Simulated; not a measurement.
NbMoW. A set of calculations on one system.

Space group Fmm2. The cell comes from a database of computed structures, not from a measurement.

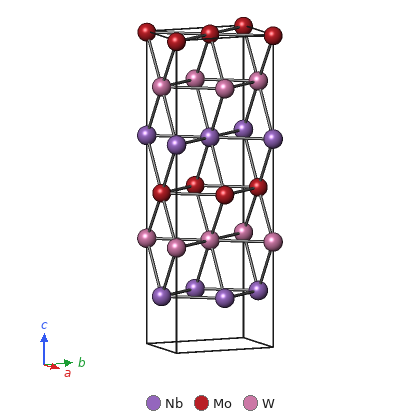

The conventional cell.

Input

```
crystal:
  lattice:
    - [1.60428321, 2.27316204, 0.0]
    - [1.60428321, -2.27316204, 0.0]
    - [-1.60428321, 0.0, -6.80817098]
  atoms:
    - { symbol: Nb, position: [0.33367754, 0.33367754, 0.66735508] }
    - { symbol: Mo, position: [0.00325105, 0.00325105, 0.0065021] }
    - { symbol: W, position: [0.66307042, 0.66307042, 0.32614084] }
basis:
  ecutwfc: 420
  fft_grid_basis: typed
kpoints:
  mp_grid: { grid: [14, 14, 14] }
hamiltonian:
  xc: pbe
  pseudopotentials: { kind: paw }
scf:
  occupations: { method: gaussian, width: 0.05 }
output:
  forces: true
  stress: true
  eigenvalues: true
  bader: true
  write_density: true
  volumetric_format: npy
  elf: true
```

Run with:

```sh
dft run input.yaml --threads 1 --pin off --max-ram 2560MiB --backend cpu --events-out ev --progress --plain --runs-dir out
```

The picture shows the conventional cell (a = 3.21 Å, b = 4.55 Å, c = 13.62 Å, α = 90.00°, β = 90.00°, γ = 90.00°).

Method: DFT PBE, scalar-relativistic, plane waves, PAW.

Core electrons are frozen (PAW), so the maps are meaningful between the atoms, not at the nuclei.

Part 1: Bonding charge

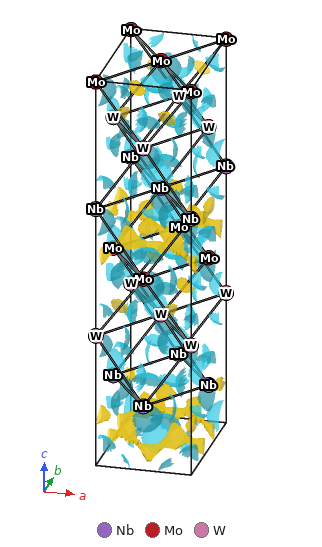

Deformation density (self-consistent density less superposed neutral spherical atoms): yellow surfaces at +0.06 and cyan ones at −0.06 e/Å³, in the conventional cell seen at an oblique angle (the regions close to the nuclei are left out). Cores are masked to 1.0 Å (Nb), 1.0 Å (Mo) and 1.0 Å (W).

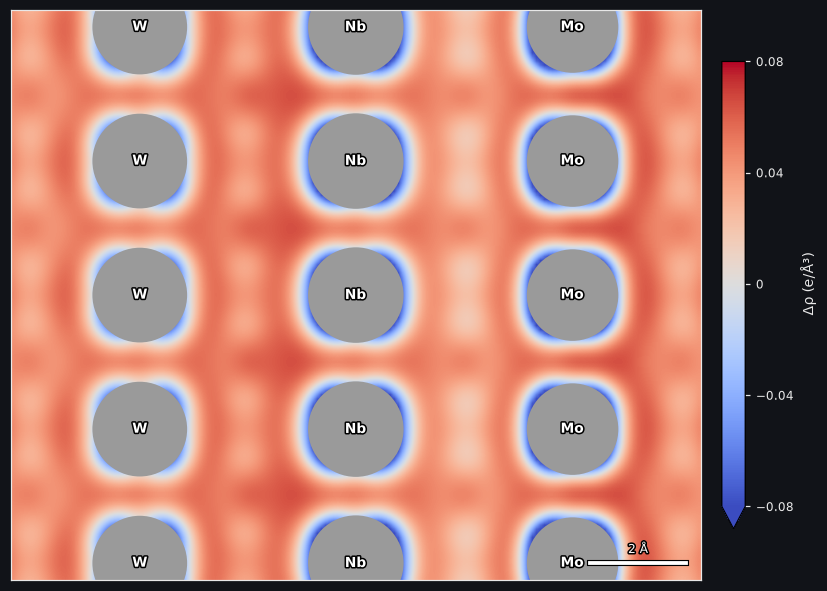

The same field as a map on the (110) plane of the conventional cell, with grey discs over the atomic cores.

Read the map: where is density gained and where lost?

Mo–W (2.70 Å): Δρ is +0.07 e/Å³ at the midpoint (this contact isn't in the plane drawn). Nb–Nb (2.78 Å): Δρ is +0.05 e/Å³ at the midpoint. Mo–Mo (2.78 Å): Δρ is +0.06 e/Å³ at the midpoint. W–W (2.78 Å): Δρ is +0.05 e/Å³ at the midpoint. Over the whole cell, outside the masked cores, the largest gain, 0.07 e/Å³, lies 1.3 Å from a molybdenum nucleus and 1.4 Å from a tungsten one, and the largest loss lies at the edge of the masked core of Mo. The rearranged charge, half the integral of |Δρ|, is about 0.39 e an atom. Bader charges: Nb +0.38, Mo −0.13 and W −0.25 e. Among metals such charges hang on how the charge between the atoms is shared out.

Part 2: One group of states

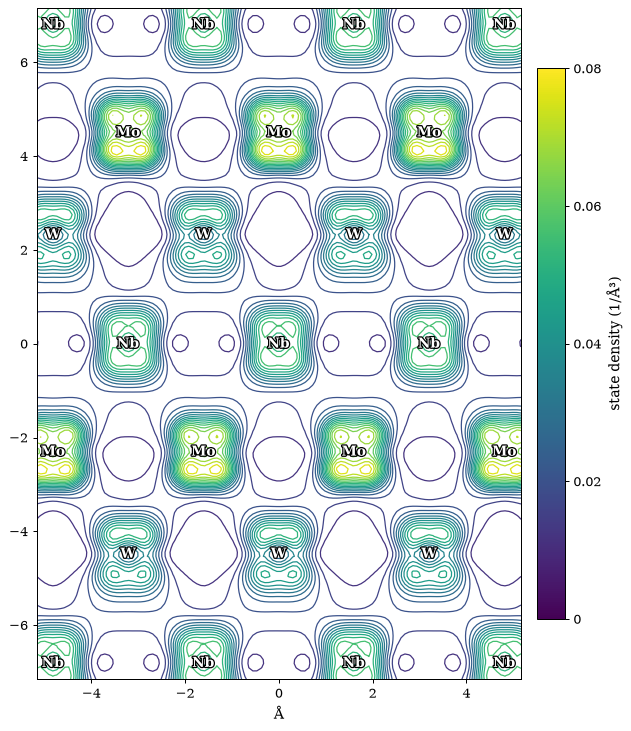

Density of the Kohn–Sham states from −0.25 to +0.25 eV about the Fermi level (the states at the Fermi level), scaled to one electron a cell: a map on the (010) plane of the conventional cell.

What is the character of these states?

Löwdin projections on the PAW files' atomic orbitals give Nb 4d (30 %), Mo 4d (30 %) and W 5d (25 %). In space (atomic cells sized by Bader volumes) the density divides as Mo about 35 %, Nb about 35 % and W about 30 %.

Part 3: Change of volume

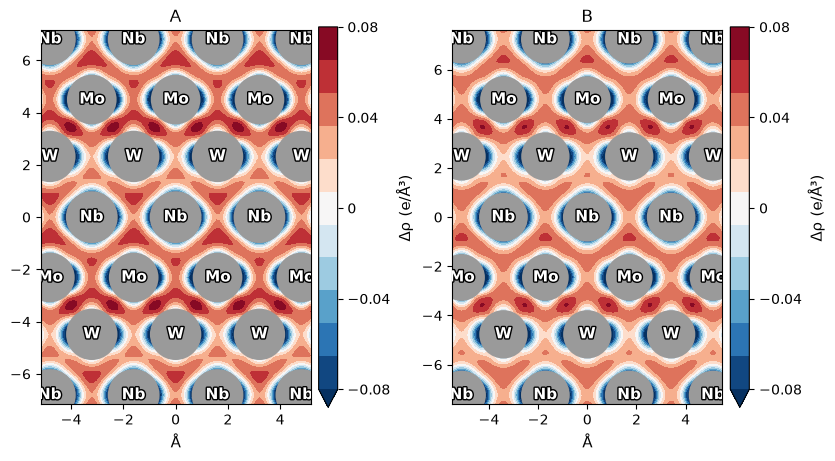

NbMoW: deformation density on the (010) plane of the conventional cell at two volumes, with the same fractional coordinates and one colour scale. Grey discs cover the cores.

Which panel is the larger cell, by how much, and what changes?

B is the larger cell: B has 120 % of the volume of A.
From A to B, Mo–W goes from 2.70 to 2.87 Å, and Δρ at its midpoint from +0.073 to +0.066 e/Å³.
The pressure is 0 GPa in A and −30 GPa in B.
The rearranged charge is 0.39 e an atom in A and 0.42 e in B.
The scaled cell isn't relaxed: forces reach 0.3 eV/Å.

Part 4: Moving an atom

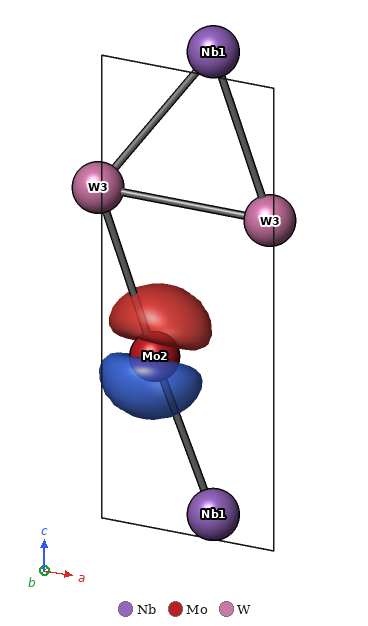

NbMoW: one atom of the 3-atom cell (and its periodic copies) was moved a little. Density after less density before, blue at +0.4 and red at −0.4 e/Å³, seen along the b axis; cell a = 2.78 Å, b = 2.78 Å, c = 6.99 Å, α = 97.60°, β = 97.60°, γ = 109.57°. The lobes lie largely inside the PAW sphere, where the density is a smoothed one.

Find the displaced atom and its direction.

Mo2 moved towards the blue lobe, downwards in the picture. In the run the shift was 0.15 Å along [−1 −1 −2] in the axes of the cell drawn.

What restoring force does the calculation give for this move?

The force on it changes by 1.95 eV/Å along the move, against it: a stiffness of about 13 eV/Å² for this sublattice shift.

Part 5: Putting it together

The two pressures give a mean stiffness −ΔP/Δln V of about 167 GPa over this range, with the atoms held at their fractional positions.

Timing: 4 timed runs behind this (inputs of 3 atoms) took 80 s to 2.3 min of wall time each, on one thread of Arm Neoverse N1. The hosts were shared, and the program was a development build.
